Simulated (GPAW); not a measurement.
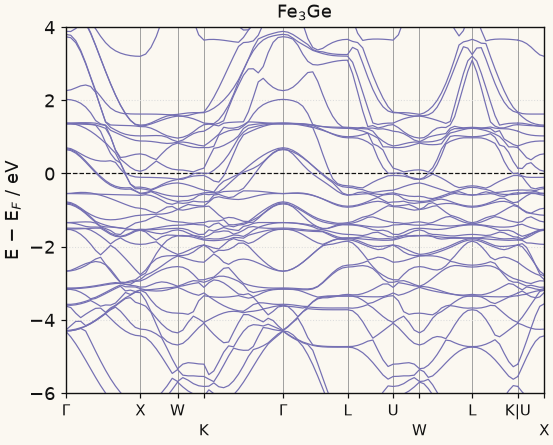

Band structure. Energies are counted from the Fermi level.

**Which Bravais lattice do the labels of the path belong to?**

A face-centred cubic lattice: the path Γ–X–W–K–Γ–L–U–W–L–K|U–X runs through the special points of its Brillouin zone.

Input of the run:

```python
import numpy as np
from ase import Atoms
from ase.dft.bandgap import bandgap
from ase.io import write
from ase.units import GPa
from gpaw import GPAW, PW, setup_paths
from gpaw.spinorbit import soc_eigenstates

setup_paths.insert(0, '.')

atoms = Atoms(['Ge', 'Fe', 'Fe', 'Fe'],
              cell=[[0.0, 2.8755854299, 2.8755854299],
                    [2.8755854299, 0.0, 2.8755854299],
                    [2.8755854299, 2.8755854299, 0.0]],
              scaled_positions=[[0.0, 0.0, 0.0],
                                [0.75, 0.75, 0.75],
                                [0.25, 0.25, 0.25],
                                [0.5, 0.5, 0.5]],
              pbc=True)
atoms.set_initial_magnetic_moments([0.0, 3.0, 3.0, 3.0])

calc = GPAW(mode=PW(600),
            xc='PBEsol',
            kpts={'size': (8, 8, 8), 'gamma': True},
            occupations={'name': 'fermi-dirac', 'width': 0.05},
            nbands=30,
            convergence={'density': 1e-05, 'energy': 1e-05},
            maxiter=150,
            txt='gpaw.txt')
atoms.calc = calc
energy = atoms.get_potential_energy()
forces = atoms.get_forces()
stress = atoms.get_stress()
calc.write('gs.gpw')
write('result.traj', atoms)
print(f'Energy: {energy:.6f} eV')
print('Forces (eV/A):')
print(forces.round(4))
print('Stress (GPa):', (stress / GPa).round(3))
print('Moments:', calc.get_magnetic_moments().round(3))
print('Fermi level:', round(calc.get_fermi_level(), 4), 'eV')
print(f'Gap: {bandgap(calc)[0]:.4f} eV, direct: {bandgap(calc, direct=True)[0]:.4f} eV')

path = atoms.cell.bandpath('GXWKGLUWLK,UX', npoints=100, eps=1e-4)
bs_calc = calc.fixed_density(kpts=path, symmetry='off', nbands=44,
                             convergence={'bands': 'CBM+6.0', 'eigenstates': 1e-6}, txt='bands.txt')
bs = bs_calc.band_structure()
bs.write('bs.json')
print(f'Gap on the path: {bandgap(bs_calc)[0]:.4f} eV')

soc = soc_eigenstates(bs_calc, theta=54.7, phi=45)
np.savetxt('soc_bands.dat', soc.eigenvalues(), fmt='%.4f')
mesh = soc_eigenstates('gs.gpw', theta=54.7, phi=45)
np.savetxt('soc_mesh.dat', mesh.eigenvalues(), fmt='%.4f')
print('Fermi level with spin-orbit coupling:', round(mesh.fermi_level, 4), 'eV')
```

System: Fe3Ge, space group Fm-3m (No. 225), 4 atoms in the primitive cell.

GPAW 26.7.0; PBEsol, PAW data sets generated in the run's folder for this functional, collinear spin, ferromagnetic start, spin-orbit coupling, 8×8×8 k mesh, 600 eV cutoff, Fermi-Dirac smearing of 0.05 eV.

**Does this material conduct, going by its bands?**

A metal: bands cross the Fermi level along this path.

**Which levels at Γ lie nearest to the Fermi level?**

At Γ the nearest levels lie 0.55 eV below and 0.65 eV above the Fermi level.

Spin-orbit coupling was added after a scalar SCF, so levels and gaps hold it while energy, forces, pressure and moments don't. This program's spin-orbit splittings come out too wide for heavy elements. The magnetic state is the one that this start led to; another may lie lower. The run is magnetic, so time reversal doesn't pair the spinor levels. The cell is at −9 GPa in this functional. The cell comes from a database of computed structures, and whether it is the stable form of this composition wasn't checked. Bands are joined in order of energy, so crossings between the computed points show as kinks or gaps.

The PBEsol band structure behind this (4 atoms in its input) took 4.4 min on one thread of Arm Neoverse V2. The host was shared with other jobs, which can slow a run.
